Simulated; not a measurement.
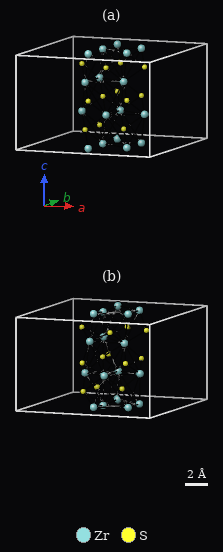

The structure of a wire of composition ZrS before (top) and after (bottom) a relaxation, at one scale.

The picture is a ball-and-stick view of the cell of the calculation, with the vacuum cut short (origin shifted), seen slightly off an axis.

Case: wire along [1 1 1], 24 atoms a period.

These are results of DFT PBEsol, scalar-relativistic, plane waves, PAW, not measurements. (plane-wave cutoff 420 eV; k-point mesh 1 × 1 × 6; occupations gaussian; smearing width 0.05 eV; no spin polarisation; cell relaxed at fixed a, b, alpha, beta, gamma; force threshold 0.02 eV/Å; at most 45 steps)

Question: Describe what moved and what it gained.

Answer: The energy falls by 6.508 eV per cell of the calculation in 18 accepted moves (20 points after the start). Largest force component: 3.4 eV/Å at the start, 0.018 eV/Å at the end. The line search rejected the trial step at point 12 of the run, counted from 0. The SCF was repeated once at an unchanged geometry on a basis and grid sized afresh for the cell, which shifted the energy by 0.7 meV per cell of the calculation at most. The largest moves relative to the centre of the atoms, 0.84 Å, are those of S atoms. Largest moves by element: S 0.84 Å, Zr 0.70 Å. Along the periodic axis the drawn cell goes c 8.948 → 8.844 Å (−1.2 %). Some distances before and after: Zr–Zr 3.653 → 2.829 Å, Zr–Zr 3.653 → 3.049 Å, S–Zr 2.583 → 3.122 Å, Zr–Zr 3.653 → 3.153 Å. Among the angles between lasting bonds that change: Zr–S–Zr 180.0° → 143.2°, S–Zr–S 90.0° → 124.4°, Zr–S–Zr 180.0° → 151.0°. Cost: 21 min on 4 threads of Arm Neoverse V2, on a shared host, peak memory 4.4 GiB.
